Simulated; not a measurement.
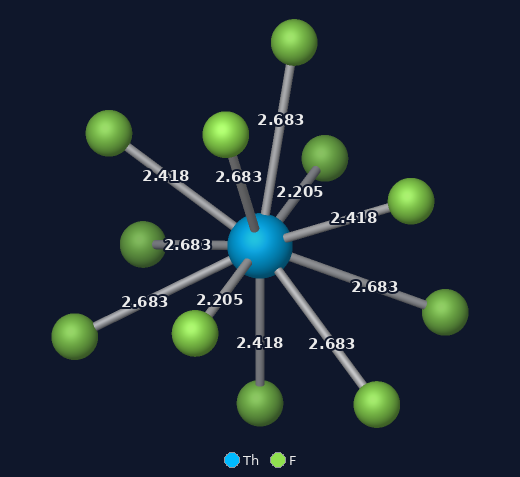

The surroundings of site Th1 (at 0.333, 0.667, 0.500) in SrThF6 (P-6m2, No. 187), with bond lengths in Å.

The cell is taken from the end point of a relaxation at fixed volume with DFT PBE, scalar-relativistic, plane waves, PAW.

```xyz
8
Lattice="4.1889 0.0000 0.0000 -2.0945 3.6277 0.0000 0.0000 0.0000 7.5221" Properties=species:S:1:pos:R:3 pbc="T T T"
F     0.0000    0.0000    0.0000
F     0.0000    0.0000    3.7611
F     2.0945    1.2092    2.5998
F     0.0000    2.4185    5.9661
F     0.0000    2.4185    1.5560
F     2.0945    1.2092    4.9223
Sr    2.0945    1.2092    0.0000
Th    0.0000    2.4185    3.7611
```

Bond valence s = exp((R0 − d)/b), R0 fitted to published crystal structures with b = 0.37 Å; R0 in Å: Th4+–F 2.066.

Calculate the bond-valence sum of Th1 from the bonds drawn.

Answer. 2 × 0.687 + 3 × 0.386 + 6 × 0.189 = 3.66 v.u., against a formal valence of 4: underbonded (bonds long for this ion) by 0.34.

Further R0 (Å): Sr2+–F 2.011.

And over the whole structure?

Answer.
| site | x, y, z | formal valence | bond-valence sum | difference |
| --- | --- | --- | --- | --- |
| F1 | 0.000, 0.000, 0.000 | −1 | 1.01 | 0.01 |
| F2 | 0.000, 0.000, 0.500 | −1 | 1.17 | 0.17 |
| F3 | 0.667, 0.333, 0.346 | −1 | 0.77 | -0.23 |
| F4 | 0.333, 0.667, 0.793 | −1 | 0.98 | -0.02 |
| Sr1 | 0.667, 0.333, 0.000 | +2 | 2.00 | 0.00 |
| Th1 | 0.333, 0.667, 0.500 | +4 | 3.69 | -0.31 |

These sums include all anions within 5 Å. The global instability index (root mean square of the differences over all atoms) is 0.17 v.u.: moderate strain, common in real structures. Cells relaxed with PBE tend to have slightly long bonds, which lowers the sums.

Time and hardware: the PBE fixed-volume relaxation behind this (8 atoms in its input) took 6.4 s (wall time) on 8 threads of Arm Neoverse N1. Command: `dft run input.yaml --threads 8 --pin off --max-ram 12288MiB --backend cpu --events-out ev --progress --plain --runs-dir out`. The host was shared with other jobs. The program was a development build.
